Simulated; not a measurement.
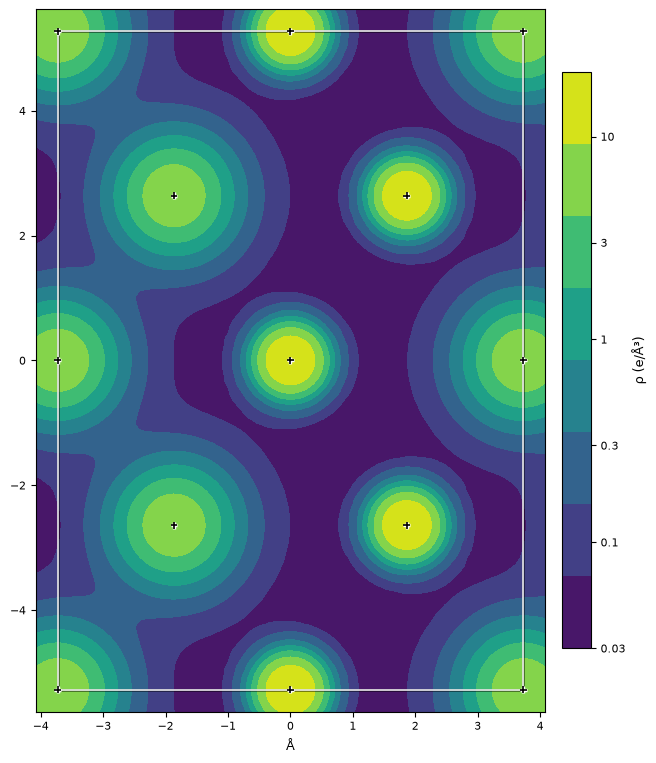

The valence charge density (pseudo) on a plane through atoms (crosses mark nuclei in the plane).

The calculation used an electronic-structure code, Kohn-Sham DFT of a periodic cell, PBEsol, built-in PAW.

Candidates:
A. MnAu, a = 3.19 Å, b = 3.19 Å, c = 3.31 Å, α = 90.00°, β = 90.00°, γ = 90.00°. Space group P4/mmm; a structure from a database of computed crystals, not necessarily the ambient phase; computed pressure about −15 GPa in this cell; spin-polarised.
B. NaTl, a = 7.46 Å, b = 7.46 Å, c = 7.46 Å, α = 90.00°, β = 90.00°, γ = 90.00°. Space group Fd-3m.
C. TePd, a = 4.15 Å, b = 4.15 Å, c = 5.90 Å, α = 90.00°, β = 90.00°, γ = 120.00°. Space group P6₃/mmc; computed pressure about −5 GPa in this cell.

### Which system is this?

Candidate B: NaTl on the (101) plane of the conventional cell, which holds Tl and Na. Tl–Tl (3.23 Å): the density is about 0.18 e/Å³ at the midpoint. Na–Tl (3.23 Å): ρ is about 0.1 e/Å³ halfway, with its minimum of 0.06 e/Å³ about 1.2 Å from Na.

Wall time of the runs: PBEsol single point (2 runs, 2 to 4 atoms), 0.91 to 4.2 s each; PBEsol band structure (4 atoms), 9.8 s. They ran on 2 threads of Arm Neoverse V1 or Intel Xeon 6975P-C (Granite Rapids). Each time covers all that its run computed. The hosts were shared, so the times are rough. The program was a development build.
